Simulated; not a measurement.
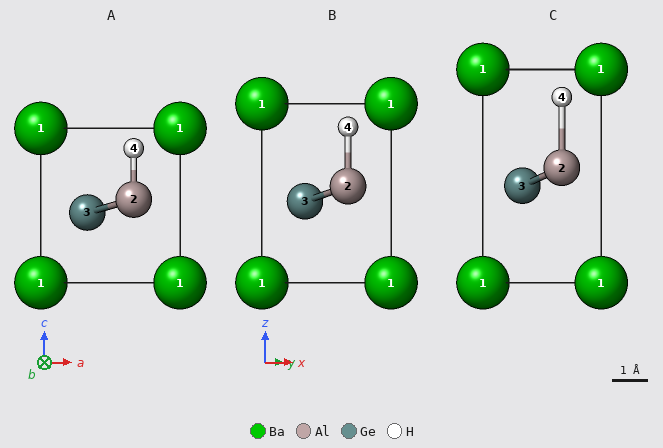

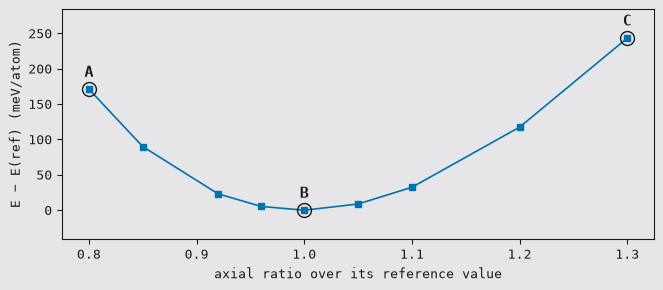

A scan of crystalline BaAlGeH (P3m1): the ratio of the cell's length along z to its lengths across, counted as 1 for the reference, is changed at fixed volume (a c/a path), with the atoms kept at their fractional coordinates. x, y and z are the Cartesian axes of the input. The lettered frames are marked on the plot. The picture is a ball-and-stick view of the cell of the calculation, seen along the b axis.

Level of theory: DFT PBEsol, scalar-relativistic, plane waves, PAW. Set-up: plane-wave cutoff 420 eV; k-point mesh 12 × 12 × 6; occupations gaussian; smearing width 0.05 eV; no spin polarisation. Energies (free energies at the smearing named) are counted from the cell as listed in its source, which wasn't relaxed.

> Describe the profile.

The lowest computed point lies at the relative ratio 1.00 (0.0 meV/atom). At the ends of the scan the energy is 171.1 meV/atom (0.80) and 243.5 meV/atom (1.30). The unrelaxed reference is under a pressure of −1.2 GPa. The distortion keeps the space group P3m1. At the relative ratio 1.30 the cell of the drawing goes a 4.345 → 3.981 Å, b 4.345 → 3.981 Å, c 5.216 → 6.213 Å. The band gap on the mesh, 0.77 eV in the reference, closes at 1.30.

Time and hardware: 9 of the runs behind this (PBEsol single point; inputs of 4 atoms) took 18 to 27 s of wall time each (median 21 s), on one thread of Arm Neoverse V1. Launch command: `dft run input.yaml --threads 1 --pin off --max-ram 2560MiB --backend cpu --events-out ev --progress --plain --runs-dir out`. The hosts were shared, and the program was a development build.
